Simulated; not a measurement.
# Geometry relaxation of CuPd

CuPd (2 atoms in the cell), computed with DFT PBEsol, scalar-relativistic, plane waves, PAW, no spin polarisation.

The structure derives from an entry of the Crystallography Open Database. It belongs to a series of runs on one base structure; here: biaxial strain in the a-b plane, c and atoms relaxed: -1.0 %. Figures and captions count atoms from 1; the log counts them from 0 in places.

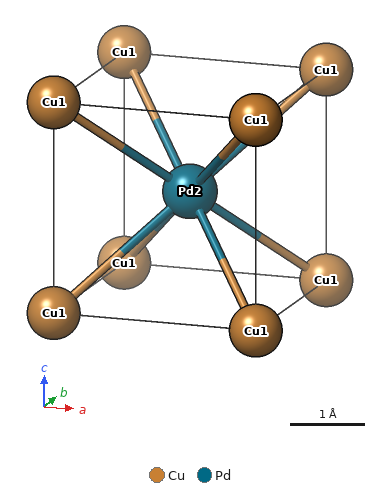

*The structure as given in the input (ball-and-stick view of the cell of the calculation, seen slightly off an axis; atoms are numbered from 1 in the order of the input). An atom can appear more than once, as a periodic image.*

Near neighbours in the periodic cell (some may lie outside the picture): Cu has 8 Pd at 2.55 Å; Pd has 8 Cu at 2.55 Å.

## Input file
```yaml
crystal:
  lattice:
    - [2.9318547429, 0.0, 0.0]
    - [0.0, 2.9318547429, 0.0]
    - [0.0, 0.0, 2.9792382539]
  atoms:
    - { symbol: Cu, position: [0.0, 0.0, 0.0] }
    - { symbol: Pd, position: [0.5, 0.5, 0.5] }
basis:
  ecutwfc: 420
kpoints:
  mp_grid: { grid: [18, 18, 18] }
hamiltonian:
  xc: pbesol
scf:
  occupations: { method: gaussian, width: 0.1 }
output:
  forces: true
  stress: true
  eigenvalues: true
relax:
  adjacent_minimum: "off"
  f_tol: 0.008
  max_steps: 40
  cell: { stress_tol: 0.015, fix: [a, b, gamma] }
```

Launch command:
```bash
dft run input.yaml --threads 1 --pin off --max-ram 2560MiB --backend cpu --events-out ev --progress --plain --runs-dir out
```

## What the program printed
```
Engine: dft, aarch64-unknown-linux-gnu
Pseudopotentials: kind: paw
Pseudopotential: Cu, paw, valence charge 19, recommended cutoff 420 eV (normal), Cu.paw
Pseudopotential: Pd, paw, valence charge 18, recommended cutoff 420 eV (normal), Pd.paw
Functional definition: PBEsol
  exchange = pbesol_x
  correlation = pbesol_c
Crystal: 2 atoms, lattice volume = 25.609 Å³
Basis set: ecut = 420 eV, 485 PW (Γ), exchange–correlation on 40×40×40 points (8 copies of the dense FFT grid, shifted against one another)
Bands: 23, of which v1, the nominal top of the filled ones, is band 19 counted from 1 (18 counted from 0)
Symmetry: 16 space group operations
Space group: P4/mmm (ITA 123), of the structure as read, at distance tolerance 2.9e-5 Å
k-points: 550 of 5832
Non-local potential: Cu, projectors of the file, l = 0: 3, l = 1: 2, l = 2: 3, l = 3: 1
Non-local potential: Pd, projectors of the file, l = 0: 2, l = 1: 2, l = 2: 2, l = 3: 1
PAW form: soft (Blöchl's): semilocal exchange-correlation on the pseudo side does not see the compensation charge
PAW frozen core: Cu, regenerated for the run's functional, and the local potential with it (the file was generated under x = pbe(κ = 0.804, μ = 0.2195149727645171), c = pbe(β = 0.06672455060314922))
PAW frozen core: Pd, regenerated for the run's functional, and the local potential with it (the file was generated under x = pbe(κ = 0.804, μ = 0.2195149727645171), c = pbe(β = 0.06672455060314922))
PAW one-centre angular grid: Cu, 590 points (default); XC on 64 Gauss nodes
PAW one-centre angular grid: Pd, 590 points (default); XC on 64 Gauss nodes
Initial density: superposition of atomic densities (neutral atoms: chi_scale 0, normalization atom), corrected by the library's trained network
Initial wavefunctions: pseudopotential atomic-orbital guess
Functional: x = pbesol(κ = 0.804, μ = 0.12345679012345678), c = pbesol(β = 0.046)
SCF iter   1: F=—  HF=-13495.644481 eV  |F-HF|=—  |Δ(HF+E_count)|=         —  Δρ=1.50e-2  dr2=3.30e-2  ethr=1.77e-3  ⟨swp⟩=5.5  Hψ=52471  notcnv=0
preconditioner: auto → none  [metal: Δε(μ)=0.002 eV  Ē_g=10.914 eV  σ=0.100 eV  W_gap=0.01  n_scr=6 (ndim 8)  ℏωp=33.6 eV  f_vac=0.000  D(μ)=1.73/eV (n_scr^D=18)  sad-step TF]
SCF iter   2: F=—  HF=-13495.638174 eV  |F-HF|=—  |Δ(HF+E_count)|=   6.31e-3  Δρ=4.54e-3  dr2=3.99e-3  ethr=8.93e-5  ⟨swp⟩=2.4  Hψ=24069  notcnv=0  defer=4
SCF iter   3: F=—  HF=-13495.637279 eV  |F-HF|=—  |Δ(HF+E_count)|=   8.95e-4  Δρ=9.91e-4  dr2=1.14e-4  ethr=1.08e-5  ⟨swp⟩=2.4  Hψ=19430  notcnv=0  defer=4
SCF iter   4: F=—  HF=-13495.637254 eV  |F-HF|=—  |Δ(HF+E_count)|=   2.53e-5  Δρ=2.00e-4  dr2=6.89e-6  ethr=3.09e-7  ⟨swp⟩=1.3  Hψ=13054  notcnv=0  defer=4
SCF iter   5: F=—  HF=-13495.637230 eV  |F-HF|=—  |Δ(HF+E_count)|=   2.34e-5  Δρ=2.79e-5  dr2=1.06e-7  ethr=1.86e-8  ⟨swp⟩=2.7  Hψ=18317  notcnv=0  defer=4
SCF iter   6: F=-13495.637230 eV  HF=-13495.637230 eV  |F-HF|=7.86e-10  |Δ(HF+E_count)|=   4.05e-8  Δρ=2.21e-6  dr2=6.48e-10  ethr=2.70e-10  ⟨swp⟩=5.3  Hψ=44909  notcnv=0
SCF 1 converged in 6 iterations: F = -13495.637230 eV  dr2 = 6.48e-10
  greatest PAW one-centre occupation: 1.000 electrons in one spin orbital (limit 2), on the Cu atom at site 0 (counted from 0), in its partial waves of l = 0
relax step   1: F+E_penalty+E_count = -13495.63723040 eV  Δ(F+E_penalty+E_count) = +0.000e0 eV  max|allowed force component| = 1.735e-29 eV/Å  Δτ_max = 0.0000 Å  P = +2.764 GPa  Ω = 25.609 Å³  fix = [a, b, gamma]  reactions: a +2.942, b +2.942 GPa  (6 SCF iters, dr2 threshold 1.00e-7 eV, accepted)
Crystal: 2 atoms, lattice volume = 25.807 Å³
Basis set: ecut = 420 eV, 487 PW (Γ), exchange–correlation on 40×40×40 points (8 copies of the dense FFT grid, shifted against one another)
Initial density: handed on by an earlier stage of this run
Initial wavefunctions: those handed on with the density
iter 1 solved again at ethr=1.51e-6 eV; its pass at ethr=3.10e-3 eV (dr2=5.57e-4 eV) is discarded
SCF iter   1: F=—  HF=-13495.639268 eV  |F-HF|=—  |Δ(HF+E_count)|=         —  Δρ=1.65e-3  dr2=5.95e-4  ethr=1.51e-6  ⟨swp⟩=2.0  Hψ=64794  notcnv=0
preconditioner: auto → none  [metal: Δε(μ)=0.006 eV  Ē_g=10.900 eV  σ=0.100 eV  W_gap=0.03  n_scr=6 (ndim 8)  ℏωp=33.5 eV  f_vac=0.000  D(μ)=1.65/eV (n_scr^D=18)]
SCF iter   2: F=—  HF=-13495.639131 eV  |F-HF|=—  |Δ(HF+E_count)|=   1.36e-4  Δρ=4.36e-4  dr2=3.75e-5  ethr=1.51e-6  ⟨swp⟩=2.6  Hψ=17899  notcnv=0
SCF iter   3: F=—  HF=-13495.639097 eV  |F-HF|=—  |Δ(HF+E_count)|=   3.47e-5  Δρ=1.62e-4  dr2=4.24e-6  ethr=1.01e-7  ⟨swp⟩=2.0  Hψ=17539  notcnv=0
iter 4 did not close the SCF: its close was put off for the readings that it lacked (scf_convergence_deferred on its scf_iter line)
SCF iter   4: F=-13495.639096 eV  HF=-13495.639096 eV  |F-HF|=1.07e-7  |Δ(HF+E_count)|=   8.92e-7  Δρ=3.15e-5  dr2=1.67e-7  ethr=1.15e-8  ⟨swp⟩=2.5  Hψ=19287  notcnv=0
iter 5 did not close the SCF: its close was put off for the readings that it lacked (scf_convergence_deferred on its scf_iter line)
SCF iter   5: F=-13495.639096 eV  HF=-13495.639096 eV  |F-HF|=6.29e-10  |Δ(HF+E_count)|=   2.49e-9  Δρ=5.32e-6  dr2=2.83e-9  ethr=4.52e-10  ⟨swp⟩=1.8  Hψ=16582  notcnv=0
SCF iter   6: F=-13495.639096 eV  HF=-13495.639096 eV  |F-HF|=2.36e-11  |Δ(HF+E_count)|=  1.98e-10  Δρ=7.00e-7  dr2=6.18e-11  ethr=7.65e-12  ⟨swp⟩=1.7  Hψ=38635  notcnv=0
SCF 2 converged in 6 iterations: F = -13495.639096 eV  dr2 = 6.18e-11
relax step   2: F+E_penalty+E_count = -13495.63909568 eV  Δ(F+E_penalty+E_count) = -1.865e-3 eV  max|allowed force component| = 1.578e-30 eV/Å  Δτ_max = 0.0000 Å  P = +1.277 GPa  Ω = 25.807 Å³  energy of the carried Pulay correction = -1.087e-4 eV  fix = [a, b, gamma]  reactions: a +1.518, b +1.518 GPa  (6 SCF iters, dr2 threshold 2.00e-7 eV, accepted)
Crystal: 2 atoms, lattice volume = 25.905 Å³
iter 1 solved again at ethr=4.28e-7 eV; its pass at ethr=3.10e-3 eV (dr2=1.58e-4 eV) is discarded
SCF iter   1: F=—  HF=-13495.639360 eV  |F-HF|=—  |Δ(HF+E_count)|=         —  Δρ=8.17e-4  dr2=1.46e-4  ethr=4.28e-7  ⟨swp⟩=2.7  Hψ=60860  notcnv=0
preconditioner: auto → none  [metal: Δε(μ)=0.003 eV  Ē_g=10.864 eV  σ=0.100 eV  W_gap=0.02  n_scr=6 (ndim 8)  ℏωp=33.4 eV  f_vac=0.000  D(μ)=1.66/eV (n_scr^D=18)]
SCF iter   2: F=—  HF=-13495.639298 eV  |F-HF|=—  |Δ(HF+E_count)|=   6.16e-5  Δρ=2.16e-4  dr2=9.15e-6  ethr=3.94e-7  ⟨swp⟩=2.5  Hψ=17768  notcnv=0
SCF iter   3: F=—  HF=-13495.639295 eV  |F-HF|=—  |Δ(HF+E_count)|=   2.62e-6  Δρ=8.58e-5  dr2=1.25e-6  ethr=2.47e-8  ⟨swp⟩=2.2  Hψ=19101  notcnv=0
iter 4 did not close the SCF: its close was put off for the readings that it lacked (scf_convergence_deferred on its scf_iter line)
SCF iter   4: F=-13495.639295 eV  HF=-13495.639295 eV  |F-HF|=2.43e-8  |Δ(HF+E_count)|=   2.77e-7  Δρ=1.56e-5  dr2=4.09e-8  ethr=3.37e-9  ⟨swp⟩=2.5  Hψ=18439  notcnv=0
iter 5 did not close the SCF: its close was put off for the readings that it lacked (scf_convergence_deferred on its scf_iter line)
SCF iter   5: F=-13495.639295 eV  HF=-13495.639295 eV  |F-HF|=2.18e-10  |Δ(HF+E_count)|=  5.24e-10  Δρ=2.87e-6  dr2=8.67e-10  ethr=1.10e-10  ⟨swp⟩=1.6  Hψ=14812  notcnv=0
SCF iter   6: F=-13495.639295 eV  HF=-13495.639295 eV  |F-HF|=1.82e-12  |Δ(HF+E_count)|=  5.46e-11  Δρ=3.32e-7  dr2=1.37e-11  ethr=2.34e-12  ⟨swp⟩=1.6  Hψ=35578  notcnv=0
SCF 3 converged in 6 iterations: F = -13495.639295 eV  dr2 = 1.37e-11
relax step   3: F+E_penalty+E_count = -13495.63929516 eV  Δ(F+E_penalty+E_count) = -1.995e-4 eV  max|allowed force component| = 2.544e-29 eV/Å  Δτ_max = 0.0000 Å  P = +0.569 GPa  Ω = 25.905 Å³  energy of the carried Pulay correction = -1.621e-4 eV  fix = [a, b, gamma]  reactions: a +0.837, b +0.837 GPa  (6 SCF iters, dr2 threshold 2.00e-7 eV, accepted)
Crystal: 2 atoms, lattice volume = 25.910 Å³
iter 1 solved again at ethr=9.64e-10 eV; its pass at ethr=3.10e-3 eV (dr2=3.57e-7 eV) is discarded
SCF iter   1: F=—  HF=-13495.639321 eV  |F-HF|=—  |Δ(HF+E_count)|=         —  Δρ=3.84e-5  dr2=3.18e-7  ethr=9.64e-10  ⟨swp⟩=2.7  Hψ=60240  notcnv=0
preconditioner: auto → none  [metal: Δε(μ)=0.003 eV  Ē_g=10.857 eV  σ=0.100 eV  W_gap=0.02  n_scr=6 (ndim 8)  ℏωp=33.4 eV  f_vac=0.000  D(μ)=1.67/eV (n_scr^D=18)]
SCF iter   2: F=—  HF=-13495.639293 eV  |F-HF|=—  |Δ(HF+E_count)|=   2.80e-5  Δρ=1.03e-5  dr2=2.08e-8  ethr=8.60e-10  ⟨swp⟩=2.3  Hψ=17726  notcnv=0
iter 3 did not close the SCF: its close was put off for the readings that it lacked (scf_convergence_deferred on its scf_iter line)
SCF iter   3: F=-13495.639293 eV  HF=-13495.639293 eV  |F-HF|=1.88e-9  |Δ(HF+E_count)|=   5.95e-9  Δρ=4.17e-6  dr2=2.99e-9  ethr=5.63e-11  ⟨swp⟩=2.2  Hψ=19406  notcnv=0
iter 4 did not close the SCF: its close was put off for the readings that it lacked (scf_convergence_deferred on its scf_iter line)
SCF iter   4: F=-13495.639293 eV  HF=-13495.639293 eV  |F-HF|=5.09e-11  |Δ(HF+E_count)|=  6.62e-10  Δρ=7.10e-7  dr2=8.26e-11  ethr=8.08e-12  ⟨swp⟩=2.5  Hψ=18417  notcnv=0
iter 5 did not close the SCF: its close was put off for the readings that it lacked (scf_convergence_deferred on its scf_iter line)
SCF iter   5: F=-13495.639293 eV  HF=-13495.639293 eV  |F-HF|=5.46e-12  |Δ(HF+E_count)|=  3.64e-12  Δρ=1.38e-7  dr2=2.02e-12  ethr=1.00e-12  ⟨swp⟩=1.0  Hψ=12668  notcnv=0
SCF iter   6: F=-13495.639293 eV  HF=-13495.639293 eV  |F-HF|=1.82e-12  |Δ(HF+E_count)|=  3.64e-12  Δρ=1.59e-8  dr2=2.84e-14  ethr=1.00e-12  ⟨swp⟩=1.8  Hψ=28509  notcnv=0
SCF 4 converged in 6 iterations: F = -13495.639293 eV  dr2 = 2.84e-14
relax step   4: F+E_penalty+E_count = -13495.63929319 eV  Δ(F+E_penalty+E_count) = +1.970e-6 eV  max|allowed force component| = 2.998e-29 eV/Å  Δτ_max = 0.0000 Å  P = +0.537 GPa  Ω = 25.910 Å³  energy of the carried Pulay correction = -1.646e-4 eV  fix = [a, b, gamma]  reactions: a +0.805, b +0.805 GPa  (6 SCF iters, dr2 threshold 3.14e-9 eV, accepted)
Basis set: ecut = 420 eV, 487 PW (Γ), exchange–correlation on 40×40×48 points (8 copies of the dense FFT grid, shifted against one another)
Initial wavefunctions: pseudopotential atomic-orbital guess (no wavefunctions were taken with the density)
iter 1 solved again at ethr=1.69e-8 eV; its pass at ethr=3.10e-3 eV (dr2=6.24e-6 eV) is discarded
SCF iter   1: F=—  HF=-13495.639442 eV  |F-HF|=—  |Δ(HF+E_count)|=         —  Δρ=2.56e-4  dr2=3.80e-7  ethr=1.69e-8  ⟨swp⟩=3.2  Hψ=85148  notcnv=0
SCF iter   2: F=—  HF=-13495.639445 eV  |F-HF|=—  |Δ(HF+E_count)|=   3.10e-6  Δρ=1.28e-4  dr2=9.40e-8  ethr=1.03e-9  ⟨swp⟩=1.0  Hψ=12658  notcnv=0
SCF iter   3: F=—  HF=-13495.639447 eV  |F-HF|=—  |Δ(HF+E_count)|=   2.18e-6  Δρ=4.93e-6  dr2=1.05e-9  ethr=2.54e-10  ⟨swp⟩=1.0  Hψ=12652  notcnv=0
SCF iter   4: F=—  HF=-13495.639447 eV  |F-HF|=—  |Δ(HF+E_count)|=   2.07e-9  Δρ=8.66e-7  dr2=8.48e-11  ethr=2.85e-12  ⟨swp⟩=2.0  Hψ=21499  notcnv=0
SCF iter   5: F=—  HF=-13495.639447 eV  |F-HF|=—  |Δ(HF+E_count)|=  9.09e-12  Δρ=1.98e-7  dr2=4.88e-12  ethr=1.00e-12  ⟨swp⟩=1.0  Hψ=12650  notcnv=0
SCF iter   6: F=-13495.639447 eV  HF=-13495.639447 eV  |F-HF|=0.00e0  |Δ(HF+E_count)|=    0.00e0  Δρ=3.54e-8  dr2=2.91e-13  ethr=1.00e-12  ⟨swp⟩=4.1  Hψ=45462  notcnv=0
SCF 5 converged in 6 iterations: F = -13495.639447 eV  dr2 = 2.91e-13
relax step   5: F+E_penalty+E_count = -13495.63944687 eV  Δ(F+E_penalty+E_count) = -1.537e-4 eV  max|allowed force component| = 8.283e-29 eV/Å  Δτ_max = 0.0000 Å  P = +0.529 GPa  Ω = 25.910 Å³  fix = [a, b, gamma]  reactions: a +0.798, b +0.798 GPa  stress off target by 9.45e-3 GPa on what of the cell is left free  SCF on the basis re-selected at this cell (its energy is not comparable with the rows above)  (6 SCF iters)
```

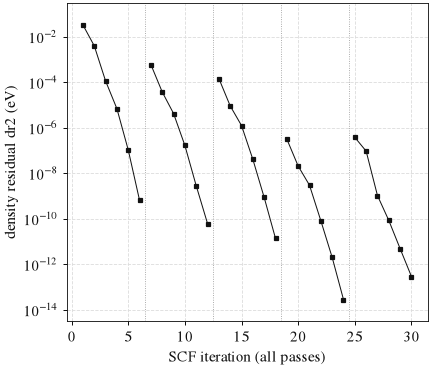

*Convergence of the self-consistent field: density residual dr2 against the SCF iteration. The dotted lines part the SCF passes of the relaxation: geometry steps, rejected trials and re-solves on a re-selected basis.*

The 5 passes take 6 iterations each, 30 in all.

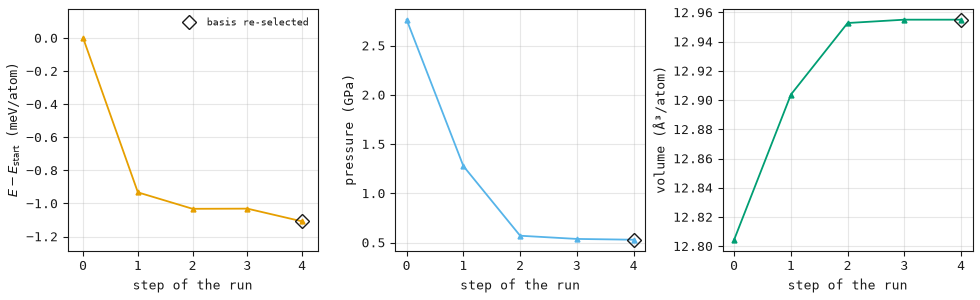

*Progress of the relaxation, step by step (the first geometry is step 0 here and step 1 in the log).*

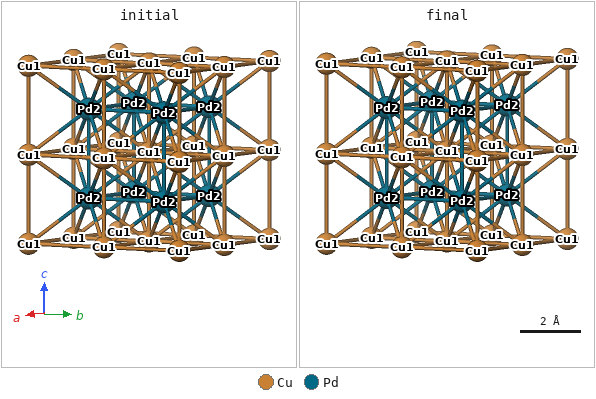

*Before (left) and after (right) the relaxation, at one scale (ball-and-stick view of the cell of the calculation, repeated 2 × 2 × 2, seen at an oblique angle).*

The atoms keep their places relative to the cell (all moves are under 0.005 Å). Cell: a = b stay at 2.932 Å, c 2.979 → 3.014 Å (+1.2 %). Volume +1.2 %. Distances before and after: Cu1–Cu1 2.979 → 3.014 Å, Pd2–Pd2 2.979 → 3.014 Å, Cu1–Pd2 2.553 → 2.563 Å. The space group stays P4/mmm (No. 123). After 3 geometry steps the energy has fallen by 1.0 meV per atom. All forces vanish by symmetry, so only the cell relaxes. Pressure: 2.76 GPa at the start and 0.53 GPa at the end. A last SCF at the same geometry on a re-selected plane-wave basis shifts the energy by −0.1 meV per atom. (Atoms are counted from 1 in the order of the input.)

```
basis re-selected at this cell: Δ(F+E_penalty+E_count) = -1.537e-4 eV, ΔP = -0.008 GPa vs the last step (what re-selecting the basis moved, of the pressure what is left beyond the Pulay correction that the steps carried, after the strain that the cell walked since its last selection, with what the two solves' SCF thresholds leave and, on support functions, any second-order correction that the steps lacked; it is no measure of the basis error at this ecutwfc). The dense FFT grid was sized anew with the basis: this SCF ran on 20×20×24 points, the steps before it on 20×20×20, so part of this shift can come from that change (see relax.cell in the input reference). This SCF's stress stands 9.45e-3 GPa from its target on what of the cell is left free (relax.cell.stress_tol is 1.50e-2 GPa) and its largest allowed force component is 8.28e-29 eV/Å (relax.f_tol is 8.00e-3 eV/Å): within both
SCF converged after 6 iterations
Free energy (F): -13495.639447 eV
Harris-Foulkes:  -13495.639447 eV  (|F-HF|=0.00e0)
Internal energy: -13495.631095 eV  (E = F + TS)
E sigma→0 (E₀):  -13495.635271 eV
Entropy (-TS):   -0.008351 eV (-4.176 meV/atom)
Fermi energy:    18.486967 eV
--- Per-component energies (eV) ---
  E_band       = -467.566472
  E_kinetic    = 815.157425
  E_local      = -5794.583855  (includes V_loc(G=0)·N_el)
  E_nonlocal   = 612.437663
  E_hartree    = 2503.904802
  E_xc         = -257.099122
  E_vxc        = -327.089250  (∫ρ·V_xc dr)
  E_paw        = -5312.490007  (= ΣΔE_a)
  E_vpaw       = -781.298525  (= ΣTr[D̂ρ^β])
  E_aug_tail   = 0.000454  (compensation charges beyond the density's cutoff)
  E_ewald      = -6063.467183
  E_core_change = 0.508726  (= ΣΔE_core)
  E_smearing   = -0.008351  (= −TS)
  E_closure    = 0.000000  (closes the sum)
  Σ components = -13495.639447   (vs F -13495.639447, Δ=0.00e0)
--- Forces (eV/Å), atoms counted from 1 ---
  atom   1  Cu     0.00000000     0.00000000     0.00000000
  atom   2  Pd    -0.00000000    -0.00000000     0.00000000
  max |Σ_I F_I| component: 1.37e-28 eV/Å
--- Stress (GPa, compression-positive) ---
        0.798150       0.000000       0.000000
        0.000000       0.798150       0.000000
        0.000000       0.000000      -0.009448
  P = ⅓ Tr σ = 0.5290 GPa (5.290 kbar)
--- Band table (eV; the first three rows and the last of 550) ---
  k-point 0: bands = ["-92.9560", "-65.2814", "-50.4831", "-50.4831", "-50.4821", "-31.0032", "-30.9850", "-30.9850", "10.4445", "13.7642", "13.7859", "15.9316", "15.9316", "16.0772", "17.2922", "17.4451", "18.3748", "18.3991", "18.3991", "26.8811", "27.8176", "27.8176", "34.3763"]
  k-point 1: bands = ["-92.9560", "-65.2812", "-50.4831", "-50.4831", "-50.4823", "-31.0058", "-30.9848", "-30.9848", "10.5035", "13.7932", "13.8094", "15.9331", "15.9331", "16.0924", "17.2665", "17.4517", "18.3436", "18.3436", "18.3577", "26.5184", "27.9392", "27.9392", "34.7050"]
  k-point 2: bands = ["-92.9559", "-65.2808", "-50.4830", "-50.4830", "-50.4829", "-31.0133", "-30.9843", "-30.9843", "10.6787", "13.8768", "13.8793", "15.9386", "15.9386", "16.1375", "17.1904", "17.4709", "18.1877", "18.1877", "18.3071", "25.6175", "28.2931", "28.2931", "34.7659"]
  k-point 549: bands = ["-92.9545", "-65.2607", "-50.4922", "-50.4922", "-50.4876", "-31.0803", "-31.0803", "-31.0656", "14.3767", "14.4688", "14.4688", "15.7350", "15.7874", "15.7874", "17.2257", "17.2748", "18.2424", "18.3910", "24.9823", "26.5091", "26.5091", "26.5959", "27.8823"]
--- Relaxed structure (4 steps of the walk, 4 accepted, 1 SCFs on fresh bases) ---
  F+E_penalty+E_count = -13495.63944687 eV   max|allowed force component| = 8.283e-29 eV/Å   (the final SCF, on the basis selected at the relaxed cell)
  cell:  # Å, volume = 25.9101 Å³
    - [2.9318547429, 0.0, 0.0]
    - [0.0, 2.9318547429, 0.0]
    - [0.0, 0.0, 3.0142804014911717]
  atoms:
    - { symbol: Cu, position: [8.211226822484351e-36, -1.0264033528387825e-36, 0.0] }
    - { symbol: Pd, position: [0.5000000000000001, 0.5000000000000001, 0.5000000000000001] }
```

## Trajectory as extended XYZ (Å, eV, eV/Å), 5 frames, from step=1 to step=5
```
2
Lattice="2.9319 0.0000 0.0000 0.0000 2.9319 0.0000 0.0000 0.0000 2.9792" Properties=species:S:1:pos:R:3:forces:R:3 step=1 energy=-13495.63723 pressure_GPa=2.76
Cu    0.0000    0.0000    0.0000    0.0000   0.0000   0.0000
Pd    1.4659    1.4659    1.4896    0.0000   0.0000   0.0000
2
Lattice="2.9319 0.0000 0.0000 0.0000 2.9319 0.0000 0.0000 0.0000 3.0023" Properties=species:S:1:pos:R:3:forces:R:3 step=2 energy=-13495.63910 pressure_GPa=1.28
Cu    0.0000    0.0000    0.0000    0.0000   0.0000   0.0000
Pd    1.4659    1.4659    1.5012    0.0000   0.0000   0.0000
2
Lattice="2.9319 0.0000 0.0000 0.0000 2.9319 0.0000 0.0000 0.0000 3.0137" Properties=species:S:1:pos:R:3:forces:R:3 step=3 energy=-13495.63930 pressure_GPa=0.57
Cu    0.0000    0.0000    0.0000    0.0000   0.0000   0.0000
Pd    1.4659    1.4659    1.5069    0.0000   0.0000   0.0000
2
Lattice="2.9319 0.0000 0.0000 0.0000 2.9319 0.0000 0.0000 0.0000 3.0143" Properties=species:S:1:pos:R:3:forces:R:3 step=4 energy=-13495.63929 pressure_GPa=0.54
Cu    0.0000    0.0000    0.0000    0.0000   0.0000   0.0000
Pd    1.4659    1.4659    1.5071    0.0000   0.0000   0.0000
2
Lattice="2.9319 0.0000 0.0000 0.0000 2.9319 0.0000 0.0000 0.0000 3.0143" Properties=species:S:1:pos:R:3:forces:R:3 step=5 energy=-13495.63945 pressure_GPa=0.53
Cu    0.0000    0.0000    0.0000    0.0000   0.0000   0.0000
Pd    1.4659    1.4659    1.5071    0.0000   0.0000   0.0000
```

## Key numbers

| quantity | value |
| --- | --- |
| outcome | converged |
| space group (tolerance 0.01 Å) | P4/mmm (123) |
| electrons treated | 37 |
| free energy | −13495.6394 eV |
| Fermi energy | 18.487 eV |
| gap on the k-point mesh | none (metallic) |
| pressure | 0.53 GPa |
| final volume | 25.91 Å³ |
| largest force (length of the vector) at the end | under 0.001 eV/Å |
| final cell | a = 2.932 Å, b = 2.932 Å, c = 3.014 Å, α = 90.00°, β = 90.00°, γ = 90.00° |
| hardware | 1 thread of Arm Neoverse V2, 24 GiB of memory available, shared host |
| wall time | 76 s |
| peak memory | 0.55 GiB |
